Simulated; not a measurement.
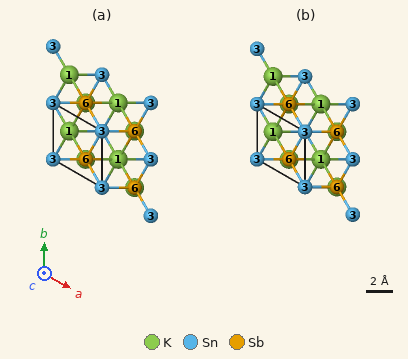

The structure of a crystal of KSnSb (built on the measured structure type) before (left) and after (right) a relaxation, at one scale.

The picture is a ball-and-stick view of the cell of the calculation, repeated 2 × 2 × 1 with one cell outlined, seen along the c axis.

Computed with DFT, PBEsol, plane waves, PAW. Settings: plane-wave cutoff 420 eV; k-point mesh 6 × 6 × 2; occupations fermi dirac; smearing width 0.02 eV; no spin polarisation; cell and atoms relaxed; force threshold 0.005 eV/Å.

Q: Describe what moved and what it gained.

A: The largest moves relative to the cell, 0.012 Å, are those of Sn atoms. By element the largest moves are Sn 0.012 Å, Sb 0.007 Å, K 0.005 Å. The drawn cell changes as follows: a = b 4.470 → 4.377 Å (−2.1 %), c 13.163 → 12.944 Å (−1.7 %); the volume changes by −5.7 %. Among the contacts that change: K–Sn 3.714 → 3.632 Å, K–Sb 3.584 → 3.515 Å, K–Sb 4.095 → 4.029 Å, Sb–Sn 2.947 → 2.899 Å. The space group stays P6_3mc (No. 186). The energy falls by 56.6 meV per cell of the calculation in 5 accepted moves (6 points after the start). The largest force component goes from 0.16 to 0.0019 eV/Å. The pressure goes from −1.40 to 0.00 GPa. At 1 point the geometry stayed and the basis and grid were re-selected for the new cell (energy shift of 1.4 meV per cell of the calculation at most each time). The run took 24 s on 2 threads of AMD EPYC 7R13 Processor (Zen 3), with other jobs on the host, peak memory 0.72 GiB.
